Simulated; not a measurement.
**A series of single points on SiC**

System: SiC (I-4m2, 2 atoms in the cell).
Method: DFT PBEsol, scalar-relativistic, plane waves, PAW, no spin polarisation.

The 5 runs differ only in the geometry, by a strain of the cell at fixed fractional positions. Against run 3, the strain is εxx = η and εyy = η. The structure derives from an entry of the Crystallography Open Database.

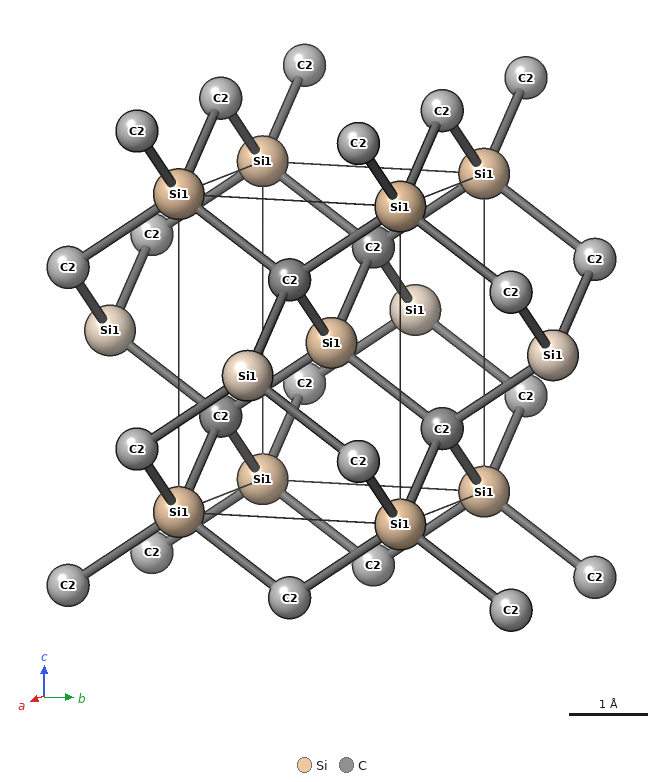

Figure 1. The structure of run 3 (ball-and-stick view of the cell 2 times as large as that of the calculation, set on its symmetry axes, seen slightly off an axis; neighbours outside the cell are drawn fainter; atoms are numbered from 1 in the order of the input).

**Input of run 3**
```yaml
crystal:
  lattice:
    - [0.0, 2.174, 2.08704]
    - [2.174, 0.0, 2.08704]
    - [2.174, 2.174, 0.0]
  atoms:
    - { symbol: Si, position: [0.0, 0.0, 0.0] }
    - { symbol: C, position: [0.75, 0.75, 0.75] }
basis:
  ecutwfc: 420
kpoints:
  mp_grid: { grid: [12, 12, 12] }
hamiltonian:
  xc: pbesol
scf:
  occupations: { method: gaussian, width: 0.05 }
output:
  forces: true
  stress: true
  eigenvalues: true
```

Command:
```bash
dft run input.yaml --threads 1 --pin off --max-ram 1228MiB --backend cpu --events-out ev --progress --plain --runs-dir out
```

Run 2 differs from it as follows:
```diff
-    - [0.0, 2.174, 2.08704]
-    - [2.174, 0.0, 2.08704]
-    - [2.174, 2.174, 0.0]
+    - [0.0, 2.08704, 2.08704]
+    - [2.08704, 0.0, 2.08704]
+    - [2.08704, 2.08704, 0.0]
```

**Results, with one run withheld**

```csv
run,strain parameter η (%),"free energy per atom, from the lowest run given (meV)",pressure (GPa),gap on the mesh (eV)
1,−8.0000,355.80,70.80,0.75
2,−4.0000,?,?,?
3,0.0000,0.00,11.23,0.78
4,4.0000,14.63,−7.03,0.51
5,8.0000,122.44,−19.94,0.32
```

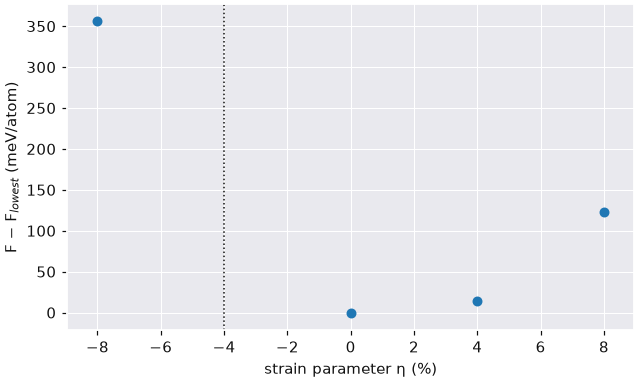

Figure 2. Free energy per atom of the runs given; the dotted line marks run 2.

What should run 2 give?

A quadratic polynomial in the coordinate, fitted to the 4 runs given, misses them by at most 7.67 meV per atom. With x = η − 1.0000, it reads F = −4.9282 − 7.0226 x + 3.6613 x² (meV per atom). At run 2 it gives 121.72 meV per atom, and the run itself gives 103.62. The fit has its minimum at η = 1.9590 %. The gap on the mesh lies between 0.32 eV (run 5) and 1.12 eV (run 2); run 2 has 1.12 eV. These are gaps of this functional on this mesh, which can miss the band edges; they aren't the measured gap.

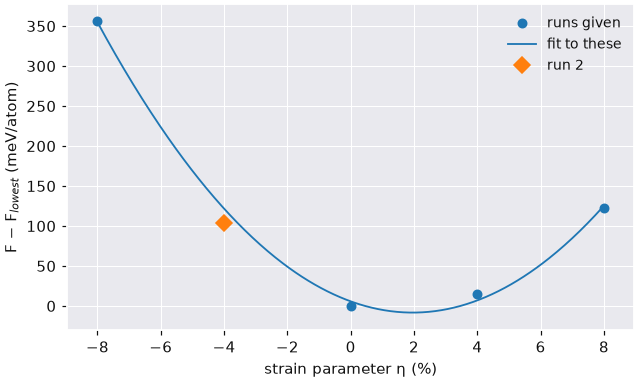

Figure 3. The fit and the withheld run.

**Output, shortened to warnings, some set-up lines, iterations and results (run 2)**
```
Basis set: ecut = 420 eV, 339 PW (Γ), exchange–correlation on 40×40×40 points (8 copies of the dense FFT grid, shifted against one another)
Symmetry: 24 space group operations
k-points: 72 of 1728 (time reversal used)
Initial density: superposition of atomic densities (neutral atoms: chi_scale 0, normalization atom), corrected by the library's trained network
[...]
SCF iter   1: F=—  HF=-868.453212 eV  |F-HF|=—  |Δ(HF+E_count)|=         —  Δρ=7.12e-3  dr2=9.87e-3  ethr=1.77e-3  ⟨swp⟩=5.5  Hψ=4702  notcnv=0
SCF iter   2: F=—  HF=-868.450376 eV  |F-HF|=—  |Δ(HF+E_count)|=   2.84e-3  Δρ=1.79e-3  dr2=3.64e-4  ethr=1.23e-4  ⟨swp⟩=2.6  Hψ=1482  notcnv=0
SCF iter   3: F=—  HF=-868.450290 eV  |F-HF|=—  |Δ(HF+E_count)|=   8.63e-5  Δρ=7.42e-4  dr2=5.04e-5  ethr=4.55e-6  ⟨swp⟩=2.5  Hψ=846  notcnv=0
SCF iter   4: F=—  HF=-868.450305 eV  |F-HF|=—  |Δ(HF+E_count)|=   1.54e-5  Δρ=1.04e-4  dr2=9.04e-7  ethr=6.30e-7  ⟨swp⟩=1.1  Hψ=595  notcnv=0
SCF iter   5: F=-868.450306 eV  HF=-868.450306 eV  |F-HF|=1.52e-9  |Δ(HF+E_count)|=   2.60e-7  Δρ=6.26e-6  dr2=2.79e-9  ethr=1.13e-8  ⟨swp⟩=1.9  Hψ=823  notcnv=0
SCF iter   6: F=-868.450306 eV  HF=-868.450306 eV  |F-HF|=1.34e-11  |Δ(HF+E_count)|=   1.88e-9  Δρ=4.84e-7  dr2=1.90e-11  ethr=3.49e-11  ⟨swp⟩=1.3  Hψ=1756  notcnv=0
SCF 1 converged in 6 iterations: F = -868.450306 eV  dr2 = 1.90e-11
SCF converged after 6 iterations
Free energy (F): -868.450306 eV
Harris-Foulkes:  -868.450306 eV  (|F-HF|=1.34e-11)
Internal energy: -868.450306 eV  (E = F + TS)
E sigma→0 (E₀):  -868.450306 eV
Fermi energy:    11.683707 eV
--- Per-component energies (eV) ---
  E_band       = 38.953986
  E_kinetic    = 142.719043
  E_local      = -96.079621  (includes V_loc(G=0)·N_el)
  E_nonlocal   = 53.949431
  E_hartree    = 30.334508
  E_xc         = -107.086535
  E_vxc        = -112.294254  (∫ρ·V_xc dr)
  E_paw        = -595.007772  (= ΣΔE_a)
  E_vpaw       = -10.009659  (= ΣTr[D̂ρ^β])
  E_aug_tail   = 0.000019  (compensation charges beyond the density's cutoff)
  E_ewald      = -297.332038
  E_core_change = 0.052661  (= ΣΔE_core)
  E_smearing   = -0.000000  (= −TS)
  E_closure    = -0.000000  (closes the sum)
  Σ components = -868.450306   (vs F -868.450306, Δ=0.00e0)
--- Forces (eV/Å), atoms counted from 1 ---
  atom   1  Si    -0.00000000     0.00000000     0.00000000
  atom   2  C      0.00000000    -0.00000000    -0.00000000
  max |Σ_I F_I| component: 1.85e-16 eV/Å
--- Stress (GPa, compression-positive) ---
       36.446596      -0.000000      -0.000000
        0.000000      36.446596       0.000000
       -0.000000       0.000000      36.446596
  P = ⅓ Tr σ = 36.4466 GPa (364.466 kbar)
```

Run times: 5 timed runs behind this (PBEsol single point; inputs of 2 atoms) needed 1.6 to 3.7 s of wall time each (median 3.4 s), on one thread (processor not recorded). The program was a development build.
